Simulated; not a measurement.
A series of calculations on SiF₄

## 1. Relaxation

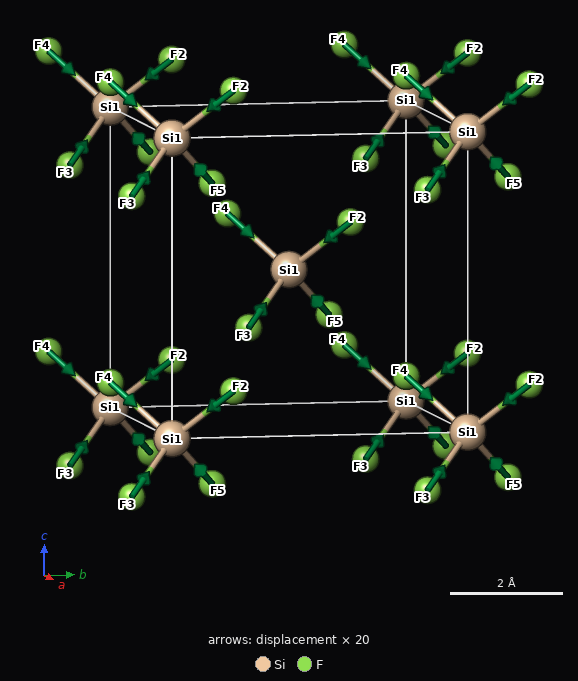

A relaxation of solid SiF$_{4}$ (set up in I-43m). The starting structure is drawn; green arrows show the displacements, magnified 20 times.

A ball-and-stick model of the conventional cell (2 times the calculation's cell), seen slightly off an axis. Lengths and directions refer to the drawn axes.

Case: the database's cell, atoms relaxed.

All numbers below come from DFT PBE+D3(BJ), scalar-relativistic, plane waves, PAW. Set-up: plane-wave cutoff 420 eV; k-point mesh 6 × 6 × 6; occupations gaussian; smearing width 0.02 eV; no spin polarisation; atoms relaxed in a fixed cell; force threshold 0.01 eV/Å; at most 40 steps.

Q: Which element moves most?

A: Fluorine: up to 0.036 Å, against 0.000 Å for silicon.

Q: Describe the change and its energy.

A: After 3 accepted moves (4 points after the start) the energy has fallen by 96.3 meV per cell of the calculation. Largest force component: 0.74 eV/Å at the start, 0.0031 eV/Å at the end. 1 step only repeated the SCF at the same geometry. The largest moves, 0.036 Å, are those of F2, F3, F4 and F5. F2 goes along [−1 −1 −1]. Si stays in place. The cell stays as it was. Among the contacts that change: Si1–F2 1.612 → 1.576 Å. The space group stays I-43m (No. 217). Cost: 13 s on 1 thread of Arm Neoverse V1, on a shared host, peak memory 0.32 GiB.

## 2. Relaxation

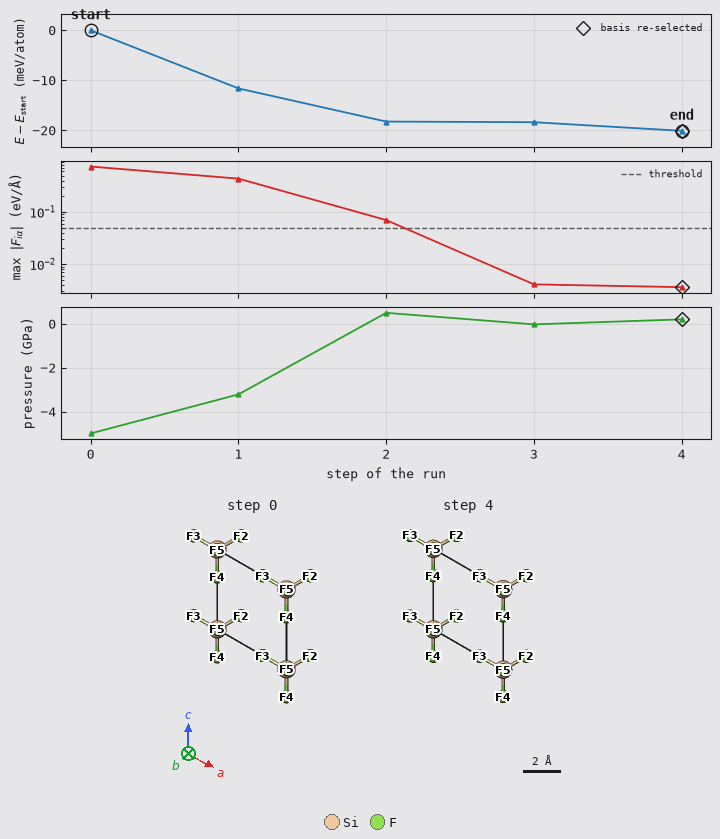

First and last geometry of a relaxation of crystalline SiF₄ (set up in I-43m) (coarse preliminary run), with the history of the run. Style: ball-and-stick. Shown: the cell of the calculation, along the b axis.

Theory: DFT PBE+D3(BJ), scalar-relativistic, plane waves, PAW. Settings: plane-wave cutoff 420 eV; k-point mesh 6 × 6 × 6; occupations gaussian; smearing width 0.1 eV; no spin polarisation; cell and atoms relaxed; force threshold 0.05 eV/Å; at most 80 steps.

Q: Read the history and describe the run.

A: It converged. The largest moves relative to the cell, 0.049 Å, are those of F atoms. Si stays in place. The volume changes by +2.6 %, with a = b = c 4.685 → 4.725 Å (+0.9 %). Among the contacts that change: F–Si 1.612 → 1.576 Å. The space group stays I-43m (No. 217). The energy falls by 20.1 meV per atom in 3 accepted moves (4 points after the start). The largest force component goes from 0.74 to 0.0036 eV/Å. Pressure: −4.99 GPa at the start and 0.21 GPa at the end. The SCF was repeated once at an unchanged geometry on a basis and grid sized afresh for the cell, which shifted the energy by 1.7 meV per atom at most. The run took 15 s on 1 thread of Arm Neoverse V1 (shared host), peak memory 0.33 GiB.

```tsv
step	E − E(0), meV/atom	largest force component, eV/Å	pressure, GPa	volume, Å³/atom	note
0	0.00	0.7435	-4.99	15.834	
1	-11.60	0.4364	-3.21	16.367	
2	-18.22	0.0701	0.50	16.237	
3	-18.35	0.0041	-0.02	16.243	
4	-20.07	0.0036	0.21	16.243	same geometry, new basis
```

## 3. A change

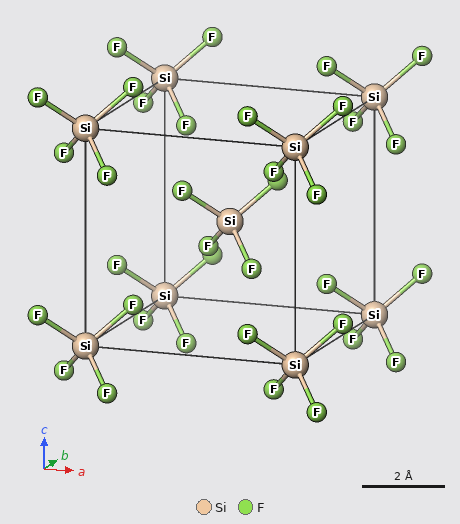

Reference structure: a crystal of SiF4 (set up in I-43m). A ball-and-stick model of the conventional cell (2 times the calculation's cell), seen slightly off an axis. Lengths and directions refer to the drawn axes.

Computed with DFT PBE+D3(BJ), scalar-relativistic, plane waves, PAW. (plane-wave cutoff 420 eV; k-point mesh 6 × 6 × 6; occupations gaussian; smearing width 0.02 eV; no spin polarisation)

Change: The volume is changed by −12.0 %. The atoms are relaxed in that cell.

The input:
```yaml
crystal:
  lattice:
    - [-2.6422614769, 2.6422614769, 2.6422614769]
    - [2.6422614769, -2.6422614769, 2.6422614769]
    - [2.6422614769, 2.6422614769, -2.6422614769]
  atoms:
    - { symbol: Si, position: [0.0, 0.0, 0.0] }
    - { symbol: F, position: [0.3402553523, 0.3402553523, 0.3402553523] }
    - { symbol: F, position: [0.6597446477, 0.0, 0.0] }
    - { symbol: F, position: [0.0, 0.0, 0.6597446477] }
    - { symbol: F, position: [0.0, 0.6597446477, 0.0] }
basis:
  ecutwfc: 420
kpoints:
  mp_grid: { grid: [6, 6, 6] }
hamiltonian:
  xc: pbe
  dispersion: d3bj
scf:
  occupations: { method: gaussian, width: 0.02 }
output:
  forces: true
  stress: true
  eigenvalues: true
  write_density: true
  write_potential: true
  elf: true
  volumetric_format: npy
relax:
  adjacent_minimum: "off"
  f_tol: 0.01
  max_steps: 30
```

Launched with:
```bash
dft run input.yaml --threads 1 --pin off --max-ram 2560MiB --backend cpu --events-out ev --progress --plain --runs-dir out
```

### What is the effect?

It costs 6.9 meV per atom. Pressure: 0.0 GPa before, 1.4 GPa after. Cell: a = b = c 5.515 → 5.285 Å (−4.2 %). Volume −12.0 %. The largest moves relative to the cell, 0.063 Å, are those of F2, F3, F4 and F5. F4 goes along [−1 −1 1]. Si stays in place. The space group stays I-43m (No. 217).

The changed structure in the same view:

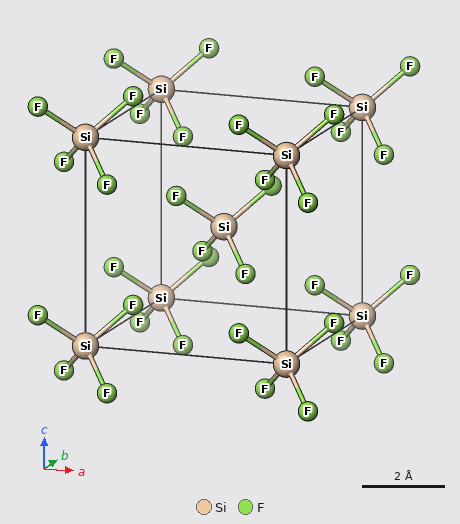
